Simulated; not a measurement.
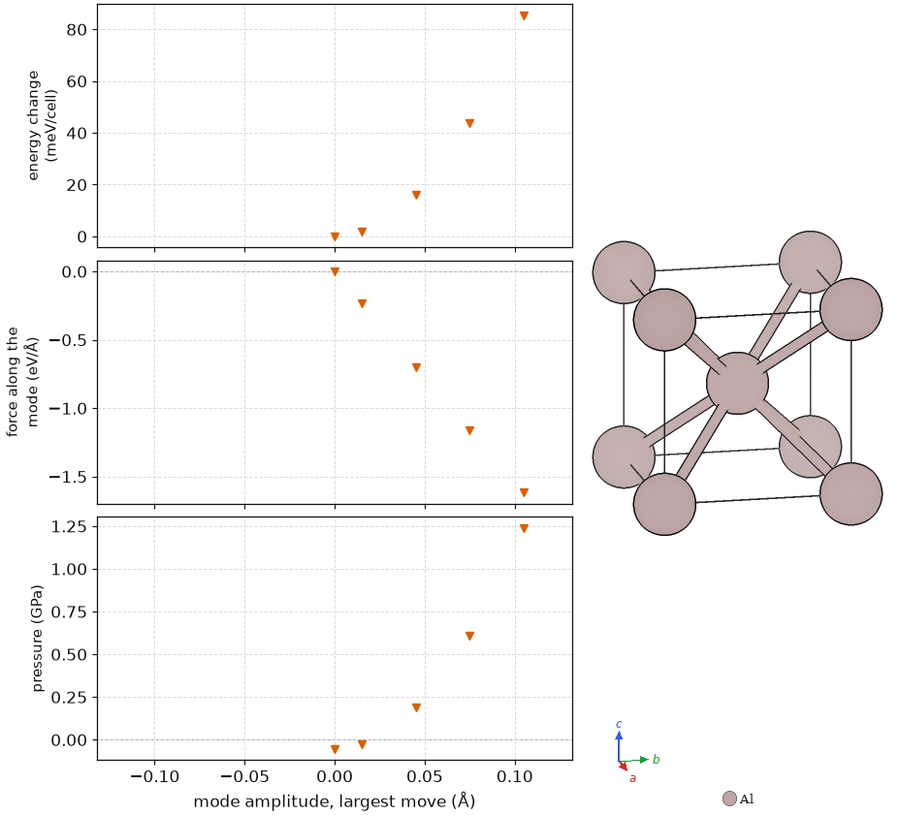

The plot gives the computed energy change, force along the mode and pressure against mode amplitude for Al, space group Im-3m (No. 229). The cell is drawn beside the plot.

Structure:
```xyz
2
Lattice="0.0000 -3.2129 0.0000 -3.2129 0.0000 0.0000 0.0000 0.0000 -3.2129" Properties=species:S:1:pos:R:3 pbc="T T T"
Al   -1.6064   -1.6064   -1.6064
Al    0.0000    0.0000    0.0000
```

Displacement pattern for amplitude 1 (x, y, z for each atom, in the order of the cell):
```csv
atom,x,y,z
Al1,0.00,0.00,1.00
Al2,0.00,0.00,-1.00
```

Computed with an electronic-structure code: a normal mode of the cell frozen into a crystal at growing amplitude, by plane-wave density functional theory with PAW datasets, free energies less that of the undisturbed cell, pressure positive in compression; scalar-relativistic. Level: PBEsol, no spin polarisation.

| setting | value |
| --- | --- |
| wave cutoff | 420 eV |
| k mesh | 18×18×18 |
| occupations | Gaussian |
| smearing width | 0.15 eV |
| k shift | (0, 0, 0) (mesh steps) |
| start | relaxed |

The points at mode amplitude −0.09, −0.03, 0.06 and 0.12 follow from computed ones by symmetry.

The points at mode amplitude −0.120 Å, −0.090 Å, −0.060 Å, −0.030 Å, 0.030 Å, 0.060 Å, 0.090 Å and 0.120 Å are left out of the plot. What values does the calculation give there?

```csv
"mode amplitude, largest move (Å)",energy change (meV/cell),force along the mode (eV/Å),pressure (GPa)
-0.120,111.5,1.85,1.631
-0.090,62.9,1.39,0.898
-0.060,28.1,0.93,0.372
-0.030,7.1,0.47,0.053
0.030,7.1,-0.47,0.053
0.060,28.1,-0.93,0.372
0.090,62.9,-1.39,0.898
0.120,111.5,-1.85,1.631
```

Time and hardware: 9 of the runs behind this (PBEsol single point; inputs of 2 atoms) took 1.4 to 3.4 s of wall time each (median 3.3 s), on 2 threads of Arm Neoverse V2. Launch command: `dft run input.yaml --threads 2 --pin off --max-ram 5120MiB --backend cpu --events-out ev --progress --plain --runs-dir out`. The hosts were shared, so the times are rough. The program was a development build.
